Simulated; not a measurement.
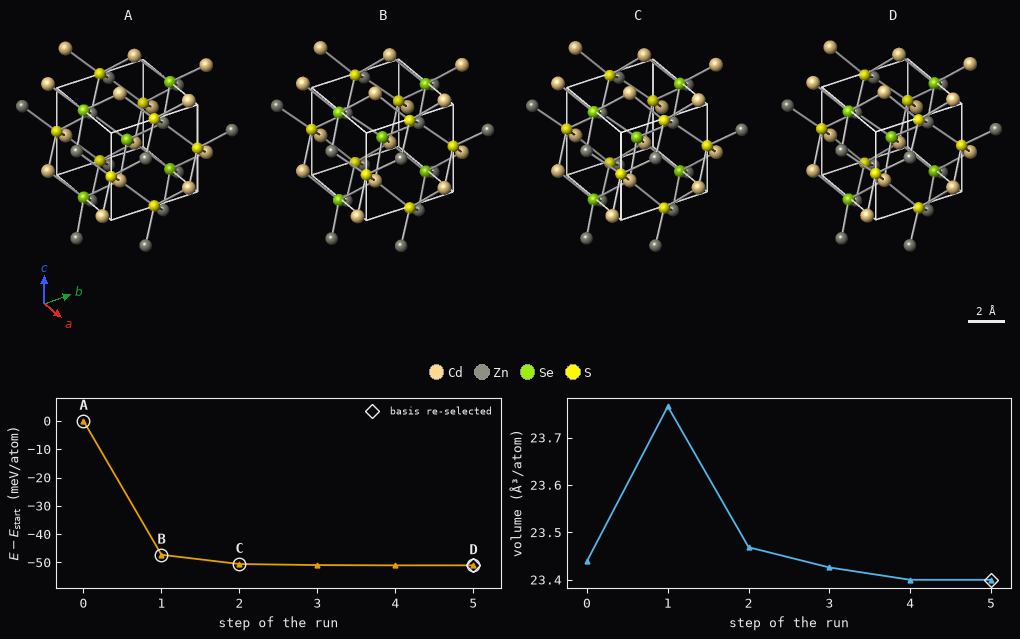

Frames of a relaxation of crystalline ZnCdSeS (set up in P222_1), marked on the history of the run. Style: ball-and-stick. Shown: the cell of the calculation, from a free direction.

Case: 2 of 4 Zn sites taken by Cd, cell and atoms relaxed.

All numbers below come from an electronic-structure code, DFT PBEsol, scalar-relativistic, plane waves, PAW.

Input file:
```yaml
crystal:
  lattice:
    - [0.0, 0.0, 5.7232529634]
    - [-4.0474495596, 4.0474495596, 0.0]
    - [-4.0474495596, -4.0474495596, 0.0]
  atoms:
    - { symbol: Cd, position: [0.762863471, 0.25, 0.25] }
    - { symbol: Zn, position: [0.762863471, 0.75, 0.75] }
    - { symbol: Cd, position: [0.237136529, 0.75, 0.25] }
    - { symbol: Zn, position: [0.237136529, 0.25, 0.75] }
    - { symbol: Se, position: [0.5, 0.0, 0.0] }
    - { symbol: Se, position: [0.5, 0.5, 0.5] }
    - { symbol: S, position: [0.0, 0.5, 0.0] }
    - { symbol: S, position: [0.0, 0.0, 0.5] }
basis:
  ecutwfc: 420
kpoints:
  mp_grid: { grid: [6, 6, 6] }
hamiltonian:
  xc: pbesol
scf:
  occupations: { method: gaussian, width: 0.02 }
output:
  forces: true
  stress: true
  eigenvalues: true
relax:
  adjacent_minimum: "off"
  f_tol: 0.015
  max_steps: 60
  cell: { stress_tol: 0.15 }
```

Command:
```bash
dft run input.yaml --threads 1 --pin off --max-ram 2560MiB --backend cpu --events-out ev --progress --plain --runs-dir out
```

### Describe the path.

The largest moves relative to the cell, 0.14 Å, are those of S7 and S8. S7 goes along −c. Largest moves by element: S 0.14 Å, Se 0.14 Å, Zn 0.01 Å, Cd 0.01 Å. The drawn cell changes as follows: a 5.723 → 5.688 Å (−0.6 %), b 5.724 → 5.690 Å (−0.6 %), c 5.724 → 5.784 Å (+1.1 %); the volume changes by −0.2 %. Near-neighbour distances that change, for instance: Cd1–S7 2.437 → 2.529 Å, Zn2–S7 2.437 → 2.347 Å, Cd1–Se5 2.522 → 2.598 Å, Zn2–Se5 2.522 → 2.450 Å. Bond angles that change, for instance: Cd1–Se6–Cd3 110.9° → 104.7°, Se5–Cd3–S7 109.4° → 103.4°, Cd1–S7–Cd3 108.1° → 102.1°. The space group stays P222_1 (No. 17). The energy falls by 51.0 meV per atom in 4 accepted moves (5 points after the start). Largest force component: 1.1 eV/Å at the start, 0.0088 eV/Å at the end. The pressure goes from 0.96 to 0.01 GPa. At 1 point the geometry stayed and the basis and grid were re-selected for the new cell (energy shift of less than 0.05 meV per atom at most each time). Energy changes below include the shifts from bases selected anew. From step 0 to 1: Se atoms move most (0.16 Å), volume +1.4 %, energy −47.3 meV per atom. From step 1 to 2: S atoms move most (0.02 Å), volume −1.3 %, energy −3.3 meV per atom. From step 2 to 5: Zn atoms move most (0.02 Å), volume −0.3 %, energy −0.5 meV per atom.

The PBEsol cell relaxation behind this (8 atoms in its input) took 9.8 min (wall time) on one thread of AMD EPYC 7R43 (Zen 3), with a peak memory of 0.86 GiB. The host was shared with other jobs. The program was a development build.
